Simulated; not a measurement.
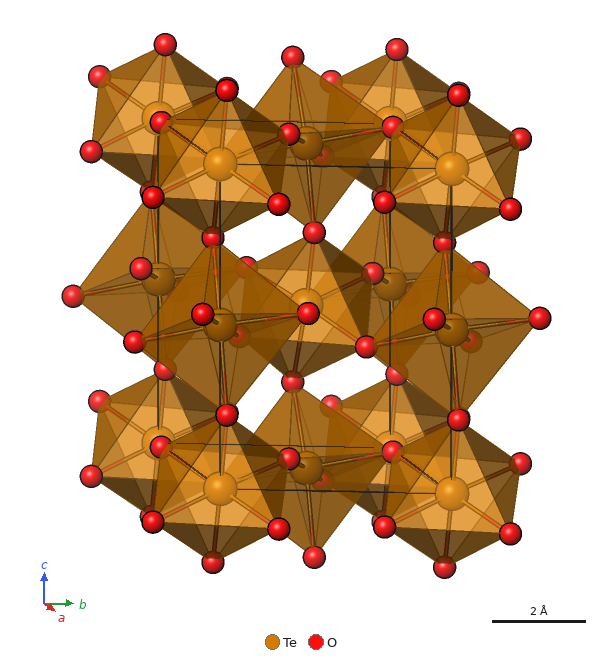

Polyhedral drawing of the structure, looking slightly off an axis. Atoms at the boundary of the unit cell (the box) are drawn once for each face, edge or corner they touch. Some atoms of the next cells are drawn as well.

Lattice parameters: a = 4.91 Å, b = 5.19 Å, c = 7.15 Å, α = 94.48°, β = 90.00°, γ = 90.00°.

The composition is TeO₃.

What lies around Te?

Answer. Six O in an octahedral arrangement at about 1.9 to 2.0 Å.

How many neighbours does O have, and of what kind?

Answer. Each O has two Te in a bent arrangement at about 1.9 to 2.0 Å.

Describe the connectivity.

Answer. The bonds build a three-dimensional framework.

What polyhedra appear, and what do they share?

Answer. The polyhedra are TeO6 octahedra; they share corners.

The model was built from a structure as deposited in the Crystallography Open Database. The cell is a frame of a molecular-dynamics run on it. It was run through an electronic-structure code as a DFT input.

At this level of theory the cell isn't at rest (force components up to 1.4 eV/Å), so its distances can differ from those at equilibrium, the more so the softer the solid.
